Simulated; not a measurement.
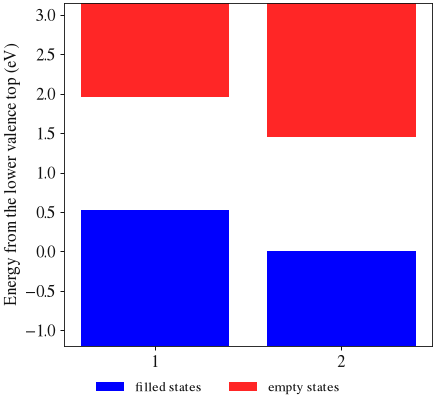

Band line-up at the interface of AlP(111) with a film of GaP(111) strained to its plane (in-plane strains 0.6 and 0.6 %); bulk band edges are aligned through the mean electrostatic potential of the relaxed stack. Computed with an electronic-structure code: DFT PBEsol, scalar-relativistic, plane waves, PAW.

> Which column is which crystal?

2 is AlP and 1 is GaP. The gap of AlP is 1.45 eV and that of the strained GaP 1.42 eV.

> What are the offsets and the type of line-up?

Going from AlP to GaP, the valence top moves by 0.53 eV and the conduction bottom by 0.50 eV. The line-up is type II (staggered): electrons collect in AlP and holes in GaP.

Semilocal gaps are too small, which bears most on the conduction side.
